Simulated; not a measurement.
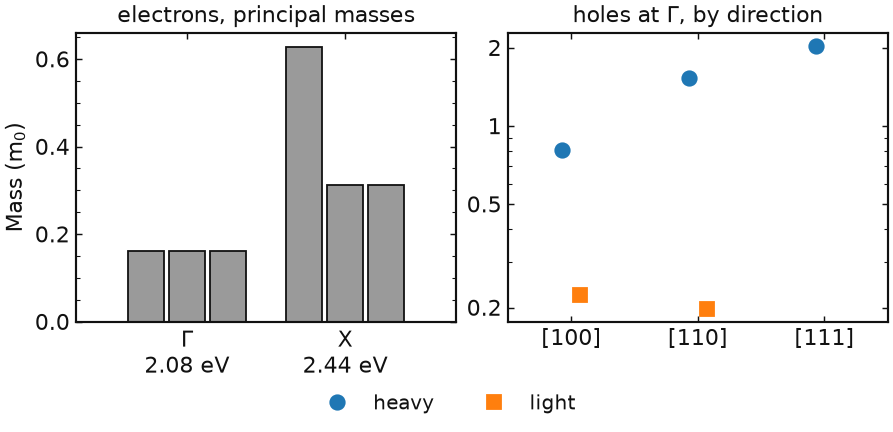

Effective masses at the band extrema of zincblende MgTe, space group F-43m, 2 atoms in the primitive cell, in a cell relaxed beforehand (cubic a = 6.439 Å), in units of the free-electron mass, from finite differences of the levels. Left, the three principal masses of each conduction valley, with its energy above the valence top; right, the masses of the bands that meet at the valence top. The light hole along [111] is left out. Each mass comes from the mean inverse mass of a pair of spin states, which spin-orbit coupling splits away from the extremum where the crystal has no centre of inversion.

Level of theory: PBEsol, all-electron LAPW, spin-orbit coupling, no magnetisation, 6×6×6 k mesh, fixed occupations.

Hole masses: heavy 0.808 and light 0.224 along [100], heavy 2.03 along [111].

### Estimate the light-hole mass along [111] from the Luttinger form.

Along [100] the inverse masses are γ1 ∓ 2γ2, so γ1 = 2.85 and γ2 = 0.81. Along [111] they are γ1 ∓ 2γ3 and add up to 2γ1, which gives a light mass of 0.192. The run gives 0.192, and γ3 = 1.18.

### What are the masses of the lowest valley?

It lies at Γ, 2.08 eV above the valence top, and is isotropic with m* = 0.161.

Not shown: a further valence band at Γ, 0.857 eV under the top.

| valley | energy (eV) | valleys | m1 | m2 | m3 |
| --- | --- | --- | --- | --- | --- |
| Γ | 2.08 | 1 | 0.161 | 0.161 | 0.161 |
| X | 2.44 | 3 | 0.628 | 0.313 | 0.313 |

LDA, GGA and most meta-GGA functionals understate gaps. The usual form of MgTe is wurtzite or NiAs-type. An understated gap makes light masses too light.

A run of the calculation behind this (2 atoms in its input) took 27 s of wall time on one thread of Intel Xeon 6975P-C (Granite Rapids), with a peak memory of 0.43 GiB. Launch command: `dft run input.yaml --threads 1 --pin off --max-ram 3072MiB --backend cpu --events-out ev --progress --plain --runs-dir out`. The host was shared, and the program was a development build.
